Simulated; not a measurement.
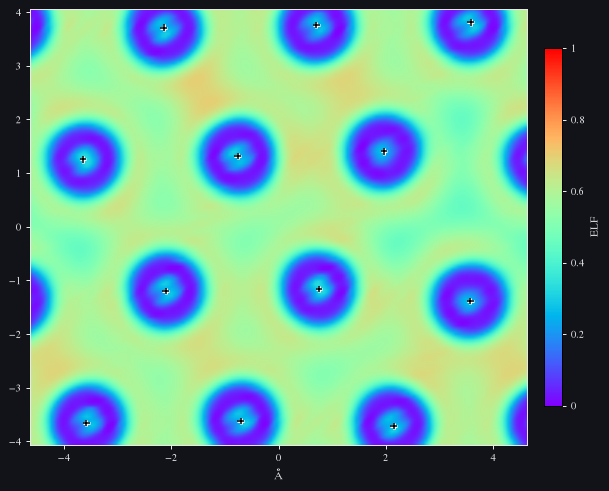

The electron localisation function on a plane through atoms (crosses mark nuclei in the plane).

Theory: DFT PBE, scalar-relativistic, plane waves, PAW.

Candidates:
A. Te2Mo, a = 3.56 Å, b = 3.56 Å, c = 15.33 Å, α = 90.00°, β = 90.00°, γ = 120.00°. Space group P6₃/mmc; a cell that goes back to a database of computed crystals (as listed there, or changed since), not necessarily the ambient phase; computed without spin polarisation.
B. Al (cell with a defect), a = 8.57 Å, b = 8.57 Å, c = 8.57 Å, α = 60.00°, β = 60.00°, γ = 60.00°. 
C. SiC, a = 3.09 Å, b = 3.09 Å, c = 10.13 Å, α = 90.00°, β = 90.00°, γ = 120.00°. Space group P6₃mc; a cell that goes back to a database of computed crystals (as listed there, or changed since), not necessarily the ambient phase.

Which candidate gave the map?

Candidate B: Al on the (010) plane of the calculation cell, which holds Al. Al–Al (2.68 Å): the ELF peaks at about 0.70 between the atoms.

Wall time of the runs: PBE cell relaxation (2 runs, 6 to 8 atoms), 13 to 27 s each; PBE relaxation (28 atoms), 13 min. They ran on 4 threads of Intel Xeon Platinum 8488C (Sapphire Rapids). The times give a sense of scale, and aren't a controlled comparison. The hosts were shared with other jobs. The program was a development build.
